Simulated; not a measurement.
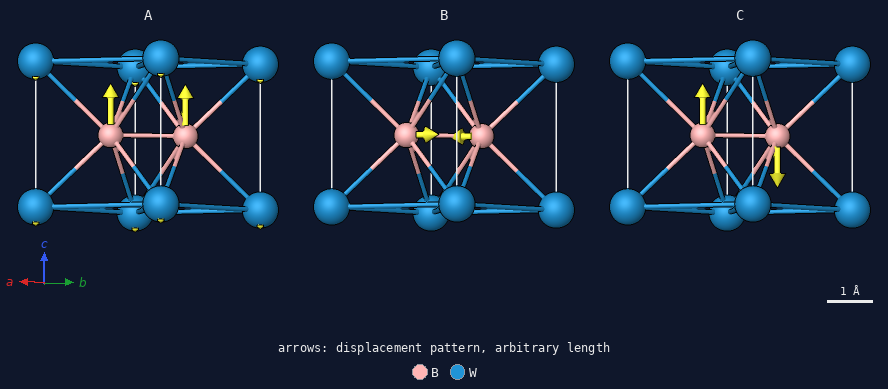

Modes of solid B2W at 0.98 times its rest volume, space group P6/mmm (No. 191), at the zone centre (one member of each degenerate set). The yellow arrows give the relative displacements of the atoms. The picture is a ball-and-stick view of the cell of the calculation, seen from a free direction.

These are results of an electronic-structure code, DFT LDA, scalar-relativistic, plane waves, PAW, not measurements.

The frequencies depend somewhat on the k-mesh and the smearing.

### Which are infrared-active and which Raman-active?

A is A₂u, infrared-active by symmetry (465 cm⁻¹). B is E₂g, Raman-active by symmetry (898 cm⁻¹). C is B₁g, silent by symmetry (neither infrared- nor Raman-active) (539 cm⁻¹). The crystal has a centre of inversion, so no mode is both. In a metal the free carriers screen the infrared response.

The LDA phonon run behind this took 43 s of wall time on one thread of Intel Xeon 6975P-C (Granite Rapids), with a peak memory of 1 GiB. The host was shared, and the program was a development build.
